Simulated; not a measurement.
# Nb₂N: single-point calculation

System: Nb₂N (P-31m, 18 atoms in the cell).
Method: DFT PBEsol, scalar-relativistic, plane waves, PAW, no spin polarisation.

The structure derives from a Materials Project entry. It belongs to a series of runs on one base structure; here: the perfect cell under the smearing of 1500 K.

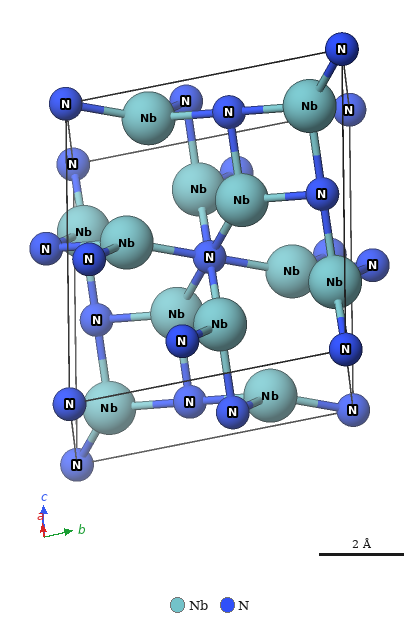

**Figure 1.** The input geometry (ball-and-stick view of the cell of the calculation, seen at an oblique angle; bonded neighbours outside the cell are drawn too). An atom can appear more than once, as a periodic image. Near neighbours in the periodic cell (some may lie outside the picture): Nb has 3 N at 2.14 to 2.15 Å; N has 6 Nb at 2.14 to 2.15 Å.

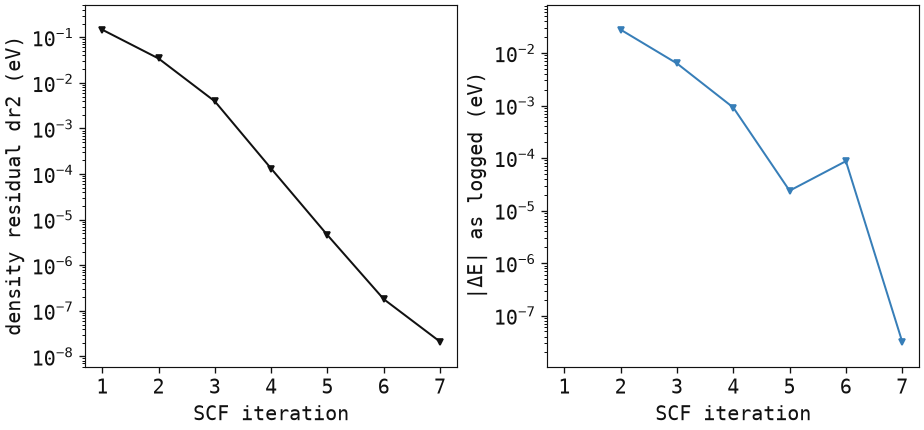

**Figure 2.** Convergence of the self-consistent field: density residual dr2 and size of the energy change against the SCF iteration. The residual falls at every step.

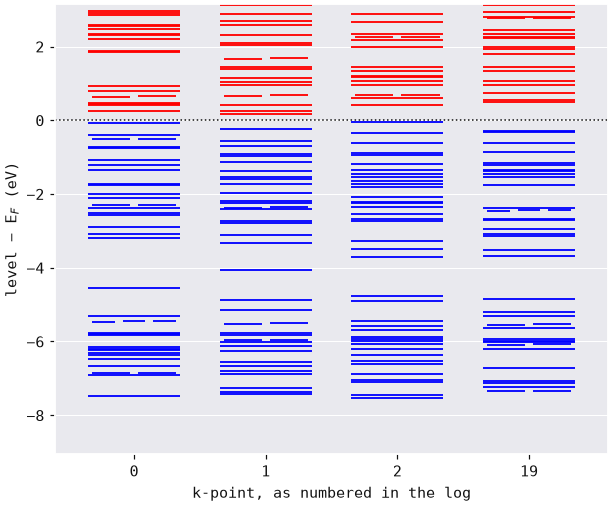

**Figure 3.** Kohn–Sham levels near the Fermi level (dotted) at the few k-points that the log prints; levels within 0.02 eV of each other stand side by side. The system is metallic on the full mesh.

The input that produced these results follows, with the program's output.

### Input file
```yaml
crystal:
  lattice:
    - [-2.6331568254, -4.5607614058, 0.0]
    - [-5.2663136507, 0.0, -4.9445451124]
    - [2.6331568254, -4.5607614058, -4.9445451124]
  atoms:
    - { symbol: Nb, position: [0.208797732, 0.791202268, 0.4576156251] }
    - { symbol: Nb, position: [0.708797732, 0.291202268, 0.9576156251] }
    - { symbol: Nb, position: [0.708797732, 0.9576156251, 0.291202268] }
    - { symbol: Nb, position: [0.208797732, 0.4576156251, 0.791202268] }
    - { symbol: Nb, position: [0.2091776963, 0.1244089465, 0.1244089465] }
    - { symbol: Nb, position: [0.7091776963, 0.6244089465, 0.6244089465] }
    - { symbol: Nb, position: [0.791202268, 0.208797732, 0.5423843749] }
    - { symbol: Nb, position: [0.291202268, 0.708797732, 0.0423843749] }
    - { symbol: Nb, position: [0.291202268, 0.0423843749, 0.708797732] }
    - { symbol: Nb, position: [0.791202268, 0.5423843749, 0.208797732] }
    - { symbol: Nb, position: [0.2908223037, 0.3755910535, 0.3755910535] }
    - { symbol: Nb, position: [0.7908223037, 0.8755910535, 0.8755910535] }
    - { symbol: "N", position: [0.25, 0.0833333333, 0.4166666667] }
    - { symbol: "N", position: [0.75, 0.5833333333, 0.9166666667] }
    - { symbol: "N", position: [0.25, 0.4166666667, 0.0833333333] }
    - { symbol: "N", position: [0.75, 0.9166666667, 0.5833333333] }
    - { symbol: "N", position: [0.5, 0.5, 0.5] }
    - { symbol: "N", position: [1.0, 1.0, 0.0] }
basis:
  ecutwfc: 420
kpoints:
  mp_grid: { grid: [4, 4, 4], shift: [0.5, 0.5, 0.5] }
hamiltonian:
  xc: pbesol
scf:
  occupations: { method: fermi_dirac, width: 0.1293 }
output:
  forces: true
  stress: true
  eigenvalues: true
```

Run as:
```bash
dft run input.yaml --threads 4 --pin off --max-ram 9216MiB --backend cpu --events-out ev --progress --plain --runs-dir out
```

### Output
```
band count auto-derived: 114 (N_el = 186.0; filled up to band 93; 112 by the electrons, moments and atoms)
Engine: dft, x86_64-unknown-linux-gnu
Pseudopotentials: kind: paw
Pseudopotential: Nb, paw, valence charge 13, recommended cutoff 420 eV (normal), Nb.paw
Pseudopotential: N, paw, valence charge 5, recommended cutoff 420 eV (normal), N.paw
Functional definition: PBEsol
  exchange = pbesol_x
  correlation = pbesol_c
Crystal: 18 atoms, lattice volume = 237.520 Å³
Basis set: ecut = 420 eV, 4651 PW (Γ), exchange–correlation on 72×100×100 points (8 copies of the dense FFT grid, shifted against one another)
Bands: 114, of which v1, the nominal top of the filled ones, is band 93 counted from 1 (92 counted from 0)
Symmetry: 8 space group operations
Space group: P-31m (ITA 162), of the structure as read, at distance tolerance 6.2e-5 Å
k-points: 20 of 64
Non-local potential: Nb, projectors of the file, l = 0: 3, l = 1: 2, l = 2: 2, l = 3: 1
Non-local potential: N, projectors of the file, l = 0: 2, l = 1: 2, l = 2: 1
PAW form: soft (Blöchl's): semilocal exchange-correlation on the pseudo side does not see the compensation charge
PAW frozen core: Nb, regenerated for the run's functional, and the local potential with it (the file was generated under x = pbe(κ = 0.804, μ = 0.2195149727645171), c = pbe(β = 0.06672455060314922))
PAW frozen core: N, regenerated for the run's functional, and the local potential with it (the file was generated under x = pbe(κ = 0.804, μ = 0.2195149727645171), c = pbe(β = 0.06672455060314922))
PAW one-centre angular grid: Nb, 590 points (default); XC on 64 Gauss nodes
PAW one-centre angular grid: N, 110 points (default); XC on 64 Gauss nodes
Initial density: superposition of atomic densities (neutral atoms: chi_scale 0, normalization atom), corrected by the library's trained network
Initial wavefunctions: pseudopotential atomic-orbital guess
Functional: x = pbesol(κ = 0.804, μ = 0.12345679012345678), c = pbesol(β = 0.046)
SCF iter   1: F=—  HF=-56235.748470 eV  |F-HF|=—  |Δ(HF+E_count)|=         —  Δρ=8.94e-3  dr2=1.47e-1  ethr=1.77e-3  ⟨swp⟩=5.5  Hψ=8653  notcnv=0
preconditioner: auto → Kerker (q_TF=auto, 2.619 Å⁻¹)  [metal: Δε(μ)=0.082 eV  Ē_g=7.285 eV  σ=0.129 eV  W_gap=0.16  n_scr=64 (ndim 8)  ℏωp=22.9 eV  f_vac=0.000  D(μ)=7.39/eV (n_scr^D=48)]
SCF iter   2: F=—  HF=-56235.720681 eV  |F-HF|=—  |Δ(HF+E_count)|=   2.78e-2  Δρ=4.16e-3  dr2=3.43e-2  ethr=7.88e-5  ⟨swp⟩=2.0  Hψ=3099  notcnv=0
SCF iter   3: F=—  HF=-56235.714354 eV  |F-HF|=—  |Δ(HF+E_count)|=   6.33e-3  Δρ=1.00e-3  dr2=3.94e-3  ethr=1.84e-5  ⟨swp⟩=2.0  Hψ=3021  notcnv=0
SCF iter   4: F=—  HF=-56235.713438 eV  |F-HF|=—  |Δ(HF+E_count)|=   9.16e-4  Δρ=1.88e-4  dr2=1.32e-4  ethr=2.12e-6  ⟨swp⟩=2.0  Hψ=3051  notcnv=0
SCF iter   5: F=—  HF=-56235.713414 eV  |F-HF|=—  |Δ(HF+E_count)|=   2.39e-5  Δρ=3.85e-5  dr2=4.58e-6  ethr=7.09e-8  ⟨swp⟩=2.0  Hψ=3090  notcnv=0
SCF iter   6: F=—  HF=-56235.713502 eV  |F-HF|=—  |Δ(HF+E_count)|=   8.73e-5  Δρ=1.01e-5  dr2=1.80e-7  ethr=2.46e-9  ⟨swp⟩=2.0  Hψ=3316  notcnv=0
SCF iter   7: F=-56235.713502 eV  HF=-56235.713502 eV  |F-HF|=1.44e-8  |Δ(HF+E_count)|=   3.19e-8  Δρ=2.63e-6  dr2=2.10e-8  ethr=5.38e-11  ⟨swp⟩=6.2  Hψ=7908  notcnv=0
SCF 1 converged in 7 iterations: F = -56235.713502 eV  dr2 = 2.10e-8
  greatest PAW one-centre occupation: 0.998 electrons in one spin orbital (limit 2), on the Nb atom at site 7 (counted from 0), in its partial waves of l = 0
SCF converged after 7 iterations
Free energy (F): -56235.713502 eV
Harris-Foulkes:  -56235.713502 eV  (|F-HF|=1.44e-8)
Internal energy: -56235.295314 eV  (E = F + TS)
E sigma→0 (E₀):  -56235.504408 eV
Entropy (-TS):   -0.418188 eV (-23.233 meV/atom)
Fermi energy:    18.871531 eV
--- Per-component energies (eV) ---
  E_band       = -561.980547
  E_kinetic    = 5540.754708
  E_local      = -8960.836150  (includes V_loc(G=0)·N_el)
  E_nonlocal   = 1715.084301
  E_hartree    = 2789.107945
  E_xc         = -2462.504479
  E_vxc        = -3021.720313  (∫ρ·V_xc dr)
  E_paw        = -36943.044292  (= ΣΔE_a)
  E_vpaw       = -1413.477141  (= ΣTr[D̂ρ^β])
  E_aug_tail   = 0.000644  (compensation charges beyond the density's cutoff)
  E_ewald      = -17916.291091
  E_core_change = 2.433100  (= ΣΔE_core)
  E_smearing   = -0.418188  (= −TS)
  E_closure    = -0.000000  (closes the sum)
  Σ components = -56235.713502   (vs F -56235.713502, Δ=0.00e0)
--- Forces (eV/Å), atoms counted from 1 ---
  atom   1  Nb     0.01723603    -0.04879667    -0.01032816
  atom   2  Nb     0.01723603    -0.04879667    -0.01032816
  atom   3  Nb    -0.05087717    -0.00947150    -0.01032816
  atom   4  Nb    -0.05087717    -0.00947150    -0.01032816
  atom   5  Nb     0.01874399     0.03246555    -0.01687905
  atom   6  Nb     0.01874399     0.03246555    -0.01687905
  atom   7  Nb    -0.01723603     0.04879667     0.01032816
  atom   8  Nb    -0.01723603     0.04879667     0.01032816
  atom   9  Nb     0.05087717     0.00947150     0.01032816
  atom  10  Nb     0.05087717     0.00947150     0.01032816
  atom  11  Nb    -0.01874399    -0.03246555     0.01687905
  atom  12  Nb    -0.01874399    -0.03246555     0.01687905
  atom  13  N     -0.00726967     0.00419714    -0.00000000
  atom  14  N     -0.00726967     0.00419714    -0.00000000
  atom  15  N      0.00726967    -0.00419714     0.00000000
  atom  16  N      0.00726967    -0.00419714     0.00000000
  atom  17  N     -0.00000000    -0.00000000     0.00000000
  atom  18  N      0.00000000    -0.00000000     0.00000000
  max |Σ_I F_I| component: 3.21e-17 eV/Å
--- Stress (GPa, compression-positive) ---
        0.213893       0.033968       0.020159
        0.033968       0.253116       0.034917
        0.020159       0.034917       0.096594
  P = ⅓ Tr σ = 0.1879 GPa (1.879 kbar)
--- Band table (eV; the first three rows and the last of 20) ---
  k-point 0: bands = ["-36.3859", "-36.2451", "-36.2445", "-36.2231", "-36.2216", "-36.2165", "-36.2033", "-36.1922", "-36.1914", "-36.1905", "-36.1703", "-36.1690", "-13.3472", "-13.1736", "-13.1044", "-12.9397", "-12.9347", "-12.7898", "-12.7783", "-12.6958", "-12.6949", "-12.6609", "-12.6241", "-12.5857", "-12.5715", "-12.4729", "-12.4582", "-12.4530", "-12.4253", "-12.4170", "-12.3656", "-12.3602", "-12.3276", "-12.2891", "-12.2734", "-12.2544", "-12.2183", "-12.1733", "-12.1485", "-12.0983", "-12.0603", "-12.0601", "-12.0451", "-12.0219", "-11.9682", "-11.9487", "-11.9122", "-11.8972", "2.1376", "3.0095", "3.0467", "3.1091", "3.1537", "3.8860", "11.3985", "11.9582", "12.0177", "12.0216", "12.2059", "12.3906", "12.5013", "12.5624", "12.6379", "12.6593", "12.7300", "13.0456", "13.0709", "13.1064", "13.3980", "13.4141", "13.4165", "13.5761", "14.3175", "15.6682", "15.8003", "15.9713", "16.2993", "16.3684", "16.4840", "16.5829", "16.5851", "16.7578", "16.8781", "17.1048", "17.1338", "17.5353", "17.6508", "17.7900", "18.1109", "18.1441", "18.3653", "18.3705", "18.4818", "18.8009", "19.1360", "19.2780", "19.3034", "19.3282", "19.5068", "19.5183", "19.6634", "19.8139", "20.7213", "20.7470", "21.0805", "21.1966", "21.2248", "21.3389", "21.4246", "21.4463", "21.7287", "21.7942", "21.8444", "22.0817"]
  k-point 1: bands = ["-36.3661", "-36.2970", "-36.2347", "-36.2258", "-36.2198", "-36.2121", "-36.1998", "-36.1957", "-36.1865", "-36.1774", "-36.1710", "-36.1677", "-13.2633", "-13.1968", "-13.0140", "-13.0026", "-12.9353", "-12.8366", "-12.8292", "-12.7822", "-12.6951", "-12.6940", "-12.6082", "-12.5309", "-12.5135", "-12.4986", "-12.4843", "-12.4756", "-12.4335", "-12.3958", "-12.3859", "-12.3204", "-12.2998", "-12.2744", "-12.2620", "-12.2313", "-12.1958", "-12.1705", "-12.1471", "-12.1171", "-12.0969", "-12.0804", "-12.0384", "-11.9909", "-11.9763", "-11.9309", "-11.9267", "-11.9233", "2.3349", "2.8266", "3.1034", "3.1527", "3.2779", "3.7117", "11.4441", "11.5019", "11.5987", "11.9914", "12.0720", "12.2064", "12.3142", "12.6195", "12.7396", "12.8701", "12.9109", "12.9164", "13.0510", "13.0919", "13.3483", "13.3664", "13.7356", "13.9888", "14.8167", "15.5489", "15.7566", "16.0763", "16.1342", "16.4771", "16.4991", "16.5074", "16.6217", "16.6857", "16.8916", "17.1517", "17.2838", "17.3384", "17.4942", "17.7444", "17.9162", "17.9503", "18.1772", "18.3229", "18.6241", "19.0384", "19.1352", "19.2819", "19.5348", "19.5512", "19.8273", "19.9055", "20.0068", "20.2633", "20.3180", "20.5458", "20.5517", "20.9108", "20.9734", "21.1759", "21.4486", "21.5685", "21.7447", "21.9973", "22.1755", "22.2181"]
  k-point 2: bands = ["-36.3459", "-36.3244", "-36.2371", "-36.2174", "-36.2151", "-36.2110", "-36.2098", "-36.2034", "-36.1783", "-36.1738", "-36.1700", "-36.1671", "-13.2364", "-13.1494", "-13.1020", "-12.9740", "-12.9412", "-12.9229", "-12.8024", "-12.7811", "-12.7036", "-12.6878", "-12.5680", "-12.5558", "-12.5188", "-12.4939", "-12.4884", "-12.4620", "-12.3696", "-12.3617", "-12.3378", "-12.3261", "-12.3049", "-12.3033", "-12.2654", "-12.2423", "-12.2153", "-12.1821", "-12.1494", "-12.1273", "-12.1074", "-12.0693", "-12.0323", "-12.0221", "-11.9636", "-11.9481", "-11.9349", "-11.9104", "2.5000", "2.6760", "3.1170", "3.1443", "3.4051", "3.5769", "11.3431", "11.4283", "11.7858", "11.8347", "12.0031", "12.2580", "12.3439", "12.5162", "12.6597", "12.8162", "12.8947", "12.9468", "13.0037", "13.1780", "13.2934", "13.4271", "13.9783", "14.0977", "15.1642", "15.3769", "15.6089", "16.1364", "16.1885", "16.3245", "16.5254", "16.6296", "16.6593", "16.7957", "17.0590", "17.1562", "17.2249", "17.3309", "17.4271", "17.5206", "17.6759", "17.9356", "17.9854", "18.2426", "18.5244", "18.8183", "19.2823", "19.4891", "19.5533", "19.5669", "19.8163", "19.9462", "20.0364", "20.0670", "20.2110", "20.3122", "20.8562", "21.0360", "21.1376", "21.1386", "21.2101", "21.5457", "21.7510", "22.1990", "22.2030", "22.2272"]
  k-point 19: bands = ["-36.3129", "-36.2733", "-36.2595", "-36.2569", "-36.2298", "-36.2163", "-36.2117", "-36.1828", "-36.1801", "-36.1780", "-36.1768", "-36.1763", "-13.1320", "-13.1283", "-13.0926", "-13.0818", "-12.9501", "-12.9098", "-12.7745", "-12.7107", "-12.6895", "-12.6376", "-12.6175", "-12.5762", "-12.5389", "-12.5285", "-12.5277", "-12.5236", "-12.4385", "-12.3761", "-12.3008", "-12.2963", "-12.2810", "-12.2320", "-12.2312", "-12.2277", "-12.2258", "-12.2093", "-12.1909", "-12.1713", "-12.0966", "-12.0463", "-12.0144", "-11.9797", "-11.9706", "-11.9584", "-11.9508", "-11.9432", "2.7405", "2.9933", "3.0280", "3.0915", "3.1746", "3.3539", "11.5193", "11.5218", "11.6283", "11.7370", "11.7960", "12.1445", "12.6747", "12.7774", "12.7932", "12.8486", "12.8868", "12.9514", "13.2402", "13.3313", "13.3371", "13.5654", "13.6580", "14.0279", "15.1970", "15.3475", "15.7332", "15.7752", "15.9290", "16.1650", "16.1997", "16.4119", "16.4292", "16.4304", "16.5026", "17.1030", "17.3434", "17.4210", "17.4980", "17.5286", "17.6621", "17.7168", "18.0227", "18.2528", "18.5468", "18.5679", "19.3674", "19.4244", "19.5998", "19.8400", "19.9352", "20.1982", "20.3253", "20.6721", "20.8145", "20.8563", "21.1140", "21.1367", "21.2192", "21.3241", "21.6334", "21.6476", "21.6653", "21.8125", "21.9991", "22.0686"]
```

### Key numbers

- outcome: converged
- space group (tolerance 0.01 Å): P-31m (162)
- electrons treated: 186
- free energy: −56235.7135 eV
- Fermi energy: 18.872 eV
- gap on the k-point mesh: none (metallic)
- pressure: 0.19 GPa
- largest force (length of the vector): 0.053 eV/Å
- hardware: 4 threads of Intel Xeon @ 2.50GHz (Skylake/Cascade Lake), 189 GiB of memory available, shared host
- wall time: 17 s (CPU time 61 s)
- peak memory: 1.1 GiB
